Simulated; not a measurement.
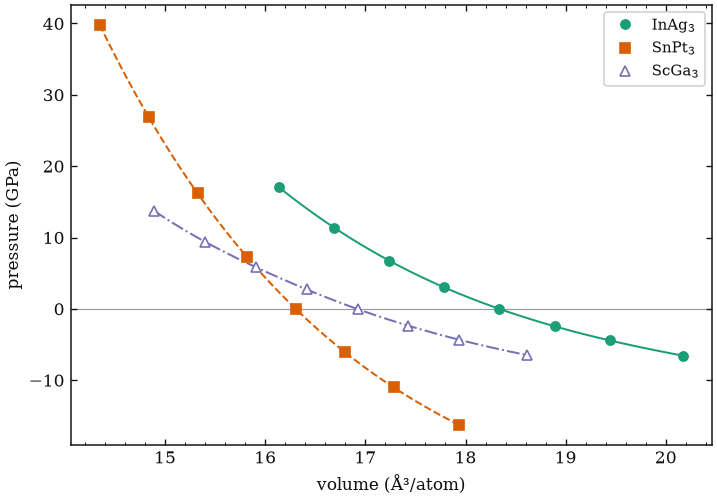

Figure. Pressure against volume, with one curve for each compound, for InAg₃, ScGa₃ and SnPt₃ (all in space group Pm-3m (No. 221)).

The fitted equilibrium volumes, smallest first, are SnPt₃ 16.30, ScGa₃ 16.92, InAg₃ 18.33 Å³/atom. The fitted bulk moduli, smallest first, are ScGa₃ 84, InAg₃ 91, SnPt₃ 221 GPa. For InAg₃, the pressure falls from 17.03 GPa at volume 16.138 Å³/atom to −6.56 GPa at 20.172 Å³/atom, and changes sign near 18.34 Å³/atom. For SnPt₃, the pressure falls from 39.81 GPa at volume 14.347 Å³/atom to −16.25 GPa at 17.934 Å³/atom, and changes sign near 16.30 Å³/atom. For ScGa₃, the pressure falls from 13.73 GPa at volume 14.892 Å³/atom to −6.48 GPa at 18.615 Å³/atom, and changes sign near 16.92 Å³/atom.

How it was computed, with an electronic-structure code: third-order Birch-Murnaghan fit to density functional energies at scaled volumes of the given relaxed cell, shape and atoms relaxed at each volume (as far as symmetry leaves them free); energies count from the fitted minimum; plane waves with PAW datasets, Γ-centred k mesh. Level: r2SCAN, no spin polarisation.

- wave cutoff: 500 eV
- k mesh: 10×10×10
- occupations: Gaussian
- smearing width: 0.1 eV

Input of one of the runs behind the figure:
```
crystal:
  lattice:
    - [4.0, 0.0, 0.0]
    - [0.0, 4.0, 0.0]
    - [0.0, 0.0, 4.0]
  atoms:
    - { symbol: Sn, position: [0.0, 0.0, 0.0] }
    - { symbol: Pt, position: [0.0, 0.5, 0.5] }
    - { symbol: Pt, position: [0.5, 0.0, 0.5] }
    - { symbol: Pt, position: [0.5, 0.5, 0.0] }
basis:
  ecutwfc: 500
kpoints:
  mp_grid: { grid: [10, 10, 10] }
hamiltonian:
  xc: r2scan
scf:
  occupations: { method: gaussian, width: 0.1 }
output:
  forces: true
  stress: true
  eigenvalues: true
relax:
  adjacent_minimum: "off"
  f_tol: 0.005
  max_steps: 80
  cell: { stress_tol: 0.05 }
```

Run as:
```bash
dft run input.yaml --threads 1 --pin off --max-ram 2560MiB --backend cpu --events-out ev --progress --plain --runs-dir out
```

Wall time of the runs with 4 atoms in the input, where recorded: r2SCAN single point (21 runs), 8.2 to 48 s each; r2SCAN cell relaxation (3 runs), 43 s to 2.5 min each. They ran on one thread of various Arm Neoverse and Intel Xeon processors. This isn't a like-for-like benchmark. The hosts were shared, so the times are rough. The program was a development build.
